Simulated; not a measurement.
**Band-structure calculation of ZnSe (part 2 of 2)**

The same run, continued: ZnSe (F-43m, 2 atoms in the cell); DFT, dielectric-dependent PBE0 (fraction 1/eps_inf of PBE), plane waves, PAW, no spin polarisation; cutoff 420 eV, 6×6×6 k-mesh, fixed occupations. The structure derives from an entry of the Crystallography Open Database. The geometry comes from this level: r2SCAN.

Geometry of the input (Å; fractional positions):
```
0.0000  2.8324  2.8324
2.8324  0.0000  2.8324
2.8324  2.8324  0.0000
Zn 0.0000  0.0000  0.0000
Se 0.2500  0.2500  0.2500
```

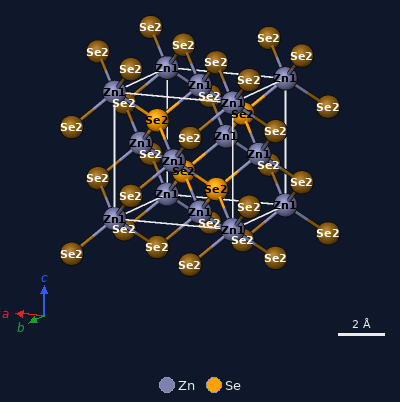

The structure as given in the input (ball-and-stick view of the cell 4 times as large as that of the calculation, set on its symmetry axes, seen at an oblique angle; neighbours outside the cell are drawn fainter; atoms are numbered from 1 in the order of the input).

File bands.tsv:
```
# k_distance	band_0	band_1	band_2	band_3	band_4	band_5	band_6	band_7	band_8	band_9	band_10	band_11	band_12	band_13	band_14	band_15	band_16	band_17
# fermi_ev = 6.260370
# lock_threshold_ev = 1e-6
# [0, 0, 0] at k_distance = 0.000000
# [-0.5, -0.5, 0] at k_distance = 1.109153
# [-0.375, -0.375, 0.25] at k_distance = 1.501298
# [-0.375, 0, 0.375] at k_distance = 2.180513
# [0, 0, 0.5] at k_distance = 2.859728
# [-0.5, -0.25, 0.25] at k_distance = 3.644017
# levels_relative_to = fermi_ev
# free_energy_ev = -8790.406676
# largest_residual_norms_ev = 7.650e-4 1.210e-3 1.718e-3 2.897e-5 7.124e-4 3.340e-4 2.394e-4 3.089e-4 3.844e-4 4.538e-4 4.044e-4 3.777e-4 2.525e-4 3.695e-4 4.426e-4 3.192e-4 6.098e-4 4.431e-4
0.000000	-48.830301	-48.830301	-48.830301	-48.825450	-48.825450	-13.931044	-7.517802	-7.517802	-7.517802	-7.172836	-7.172836	0.000000	0.000000	0.000000	2.237844	6.815866	6.815866	6.815866
1.109153	-48.830387	-48.830003	-48.830003	-48.825416	-48.825294	-12.812681	-7.425196	-7.284020	-7.284020	-7.128597	-6.966162	-5.038998	-2.285487	-2.285487	3.816356	4.400320	11.920550	12.527106
1.501298	-48.830290	-48.830054	-48.830050	-48.825393	-48.825315	-12.834142	-7.407258	-7.322668	-7.243771	-7.153742	-6.885382	-4.928906	-3.257042	-1.876392	4.488253	6.626970	10.116901	10.419390
2.180513	-48.830290	-48.830054	-48.830050	-48.825393	-48.825315	-12.834142	-7.407258	-7.322668	-7.243771	-7.153742	-6.885382	-4.928906	-3.257042	-1.876392	4.488253	6.626970	10.116901	10.419390
2.859728	-48.830192	-48.830163	-48.830163	-48.825373	-48.825373	-13.095016	-7.434373	-7.434373	-7.157413	-7.157413	-7.000505	-5.463809	-0.907637	-0.907637	3.508200	7.382774	7.382774	9.591899
3.644017	-48.830218	-48.830167	-48.830000	-48.825381	-48.825324	-12.807760	-7.387600	-7.332115	-7.206275	-7.189632	-6.850899	-4.875929	-2.943107	-2.769896	6.382678	6.688184	8.040535	8.674640
```

File rho_z.tsv:
```
# z_ang	rho[e/angstrom^3]
# format = dft-planar-average/11
# lattice	0.000000000	2.832424672	2.832424672
# lattice	2.832424672	0.000000000	2.832424672
# lattice	2.832424672	2.832424672	0.000000000
# sites	2
# site	30	0.000000000	0.000000000	0.000000000
# site	34	1.416212336	1.416212336	1.416212336
0.000000	1.299503e0
0.148358	1.211704e0
0.296715	9.901405e-1
0.445073	8.630441e-1
0.593430	9.452223e-1
0.741788	1.193615e0
0.890145	1.437178e0
1.038503	1.474187e0
1.186860	1.247065e0
1.335218	8.899930e-1
1.483575	5.739648e-1
1.631933	3.676290e-1
1.780290	2.517211e-1
1.928648	1.882959e-1
2.077005	1.499977e-1
2.225363	1.227421e-1
2.373721	1.027247e-1
2.522078	9.002787e-2
2.670436	8.463736e-2
2.818793	8.721343e-2
2.967151	1.007525e-1
3.115508	1.293990e-1
3.263866	1.818599e-1
3.412223	2.818653e-1
3.560581	4.721026e-1
3.708938	7.786106e-1
3.857296	1.119570e0
```

File v_z.tsv:
```
# z_ang	v_es[eV]	v_tot[eV]
# format = dft-planar-average/11
# xc	{"exchange":"pbe","correlation":"pbe","exx":{"coeff":0.1377157586080284,"omega":null}}
# density_cutoff_ev	1680
# datasets	Zn=:simpson_from_first_knot:soft:fock:shift=0	Se=:simpson_from_first_knot:soft:fock:shift=0
# lattice	0.000000000	2.832424672	2.832424672
# lattice	2.832424672	0.000000000	2.832424672
# lattice	2.832424672	2.832424672	0.000000000
# sites	2
# site	30	0.000000000	0.000000000	0.000000000
# site	34	1.416212336	1.416212336	1.416212336
0.000000	5.189792e-1	-9.643352e0
0.148358	-2.916720e-1	-1.074101e1
0.296715	-5.332260e-1	-1.112144e1
0.445073	-2.064513e-1	-1.080829e1
0.593430	5.170903e-1	-9.985329e0
0.741788	1.471483e0	-8.838942e0
0.890145	2.537964e0	-7.532560e0
1.038503	3.557535e0	-6.244369e0
1.186860	4.341587e0	-5.112687e0
1.335218	4.876839e0	-4.135601e0
1.483575	5.377800e0	-3.141819e0
1.631933	5.983213e0	-2.024304e0
1.780290	6.780124e0	-7.289311e-1
1.928648	7.812240e0	7.794763e-1
2.077005	8.905976e0	2.317577e0
2.225363	9.733800e0	3.520147e0
2.373721	1.014023e1	4.225819e0
2.522078	1.022606e1	4.484301e0
2.670436	1.009390e1	4.367819e0
2.818793	9.709296e0	3.948253e0
2.967151	8.923017e0	3.046096e0
3.115508	7.789769e0	1.535965e0
3.263866	6.509934e0	-3.798566e-1
3.412223	5.223114e0	-2.428652e0
3.560581	3.981251e0	-4.446326e0
3.708938	2.808966e0	-6.317482e0
3.857296	1.645406e0	-8.067073e0
```

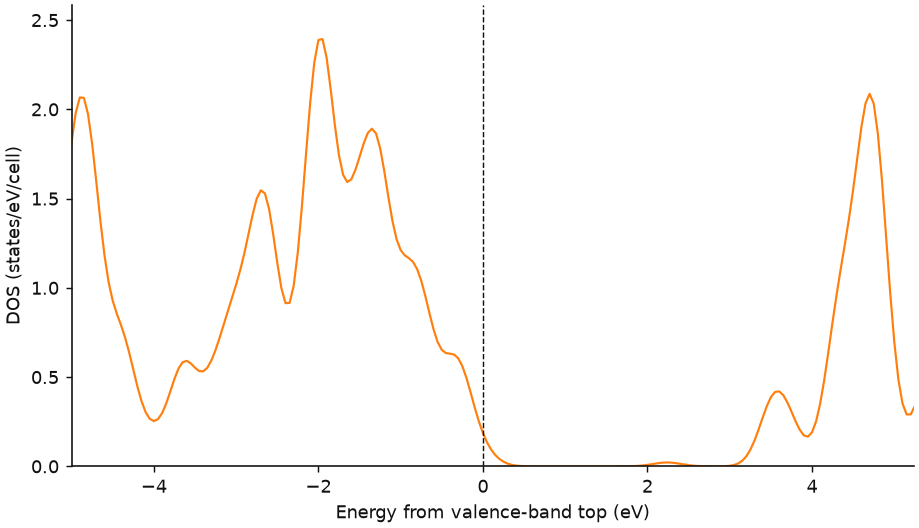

Density of states (the curve is built from the levels of the k mesh with Gaussians 0.4 eV wide, which also blur the band edges), with energies from the valence-band top. There is a gap of 2.24 eV on the k-point mesh. Small ripples come from the finite k-point mesh.

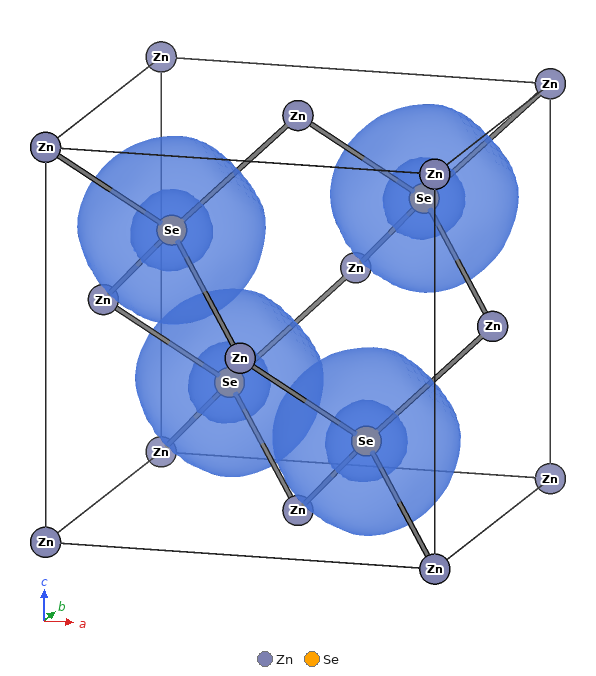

Isosurface of the ELF at 0.65 (blue), seen slightly off an axis. Only the valence region is drawn (cores and ρ < 0.01 e/Å³ removed). Sticks mark near contacts. The outline is the cell set on symmetry axes. Values along some short contacts: Zn–Se (2.45 Å): the ELF is about 0.60 at the midpoint. The fields are those of the smooth PAW valence density.

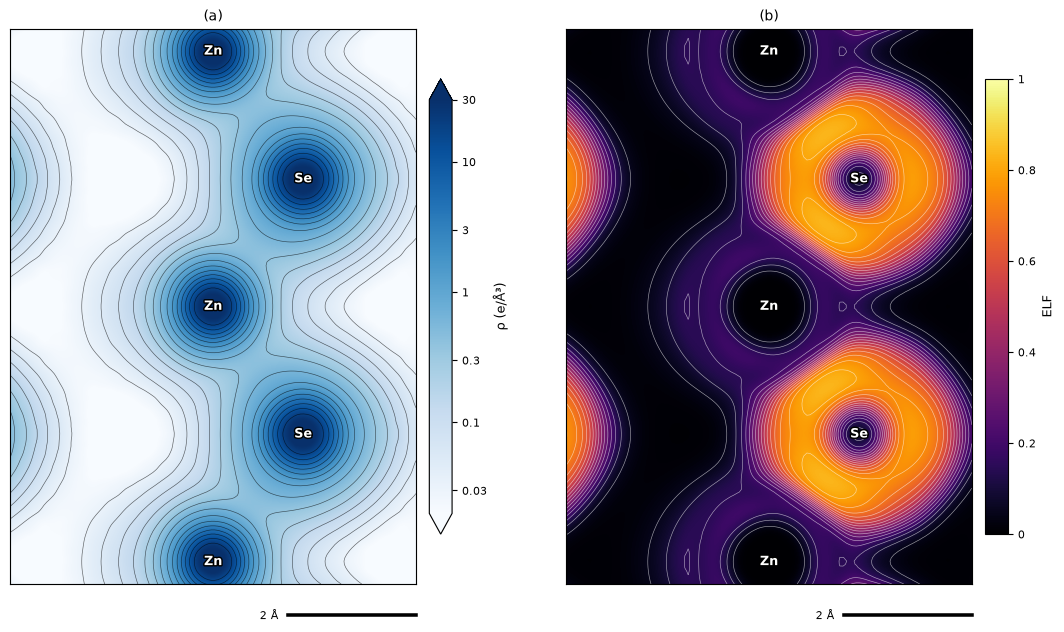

(a) valence pseudo-density; (b) electron localisation function on the (101) plane of the conventional cell. The plane passes through Zn and Se nuclei. Zn–Se (2.45 Å): ρ is about 0.47 e/Å³ halfway; the ELF is about 0.60 at the midpoint. Away from the nuclei the density in this plane falls to 0.01 e/Å³ at its lowest.

Results in brief:

- outcome: converged
- space group (tolerance 0.01 Å): F-43m (216)
- electrons treated: 28
- free energy: −8790.4067 eV
- Fermi energy: 6.260 eV
- gap on the k-point mesh: 2.24 eV
- pressure: 1.55 GPa
- largest force (length of the vector): under 0.001 eV/Å
- wall time: 2.3 min (CPU time 4.5 min)
- peak memory: 1.5 GiB

Notes:

Warnings of the run: the exchange loop's threshold is looser than advised for the stress; the SCF threshold is looser than advised for the printed stress.

Hardware: 2 threads of Arm Neoverse N1. The host was shared with other jobs. The program was a development build.
